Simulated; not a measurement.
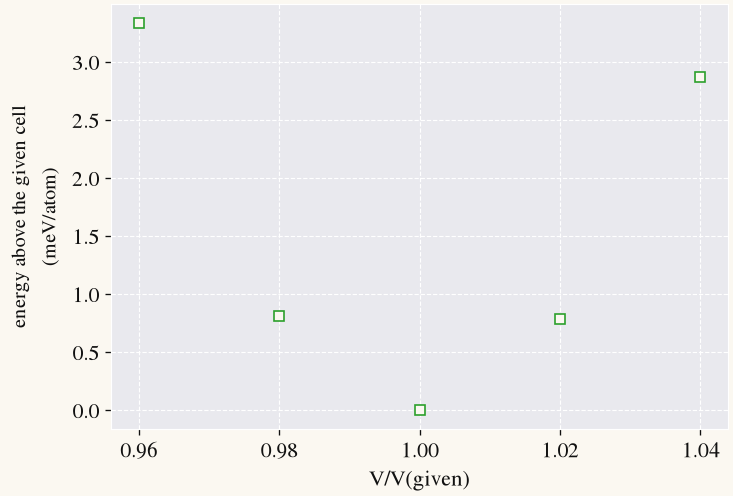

The plot gives the computed energy above the given cell against V/V(given).

Method: plane-wave density functional theory, PAW datasets, Gaussian smearing 0.05 eV: equation of state, the given zero-pressure cell scaled in volume with shape and atoms relaxed (as far as symmetry leaves them free). Level: rPW86-PBE with rVV10, no spin polarisation. The state reached is without moments.

**For which of these solids was it computed?**
A. CaO, Fm-3m (No. 225), 14.1 Å³/atom
B. LiF, Fm-3m (No. 225), 8.2 Å³/atom
C. ZrN, Fm-3m (No. 225), 12.4 Å³/atom

B, LiF: energy above the given cell from 0.00 meV/atom to 3.33 meV/atom. The others give: ZrN, energy above the given cell from 0.00 meV/atom to 16.17 meV/atom; CaO, energy above the given cell from 0.00 meV/atom to 8.37 meV/atom.

Time and hardware: 15 of the runs behind this (inputs of 2 atoms) needed 0.43 to 0.45 s of wall time each (median 0.43 s), on 4 threads of Arm Neoverse V1 or Arm Neoverse V2. The hosts were shared, and the program was a development build.
